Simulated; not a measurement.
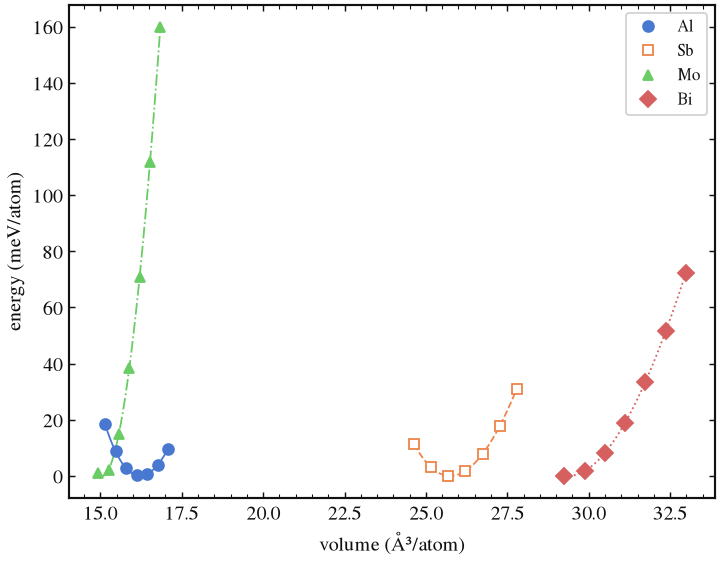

Plotted: energy against volume, with one curve for each element, for Al, Bi, Mo and Sb (all in space group Im-3m (No. 229)).

Method: all-electron LAPW DFT, no spin polarisation; energies at scaled volumes of the given cell, shape and fractions fixed, counted from the fit's minimum, third-order Birch-Murnaghan fit. Level: LDA.

```
       setting                                   value
   occupations                             Fermi–Dirac
smearing width                                 0.05 eV
    potentials  all electron LAPW, scalar relativistic
```

Settings that differ: Al: k mesh 12×12×12; Sb: k mesh 10×10×10; Mo: k mesh 12×12×12; Bi: k mesh 9×9×9.

Order the curves by fitted equilibrium volume, smallest first.

Mo 15.063, Al 16.224, Sb 25.747, Bi 29.363 Å³/atom.

Keep in mind: the fit and the printed pressures may not fully agree, or the minimum may lie near the end of the range (Bi); spin-orbit coupling left out, heavy elements (Bi).

Time and hardware: 4 timed runs behind this (LDA equation of state) took 8.5 to 34 s of wall time each, on one thread of various AMD EPYC and Arm Neoverse processors. The hosts were shared, so the times are rough. The program was a development build.
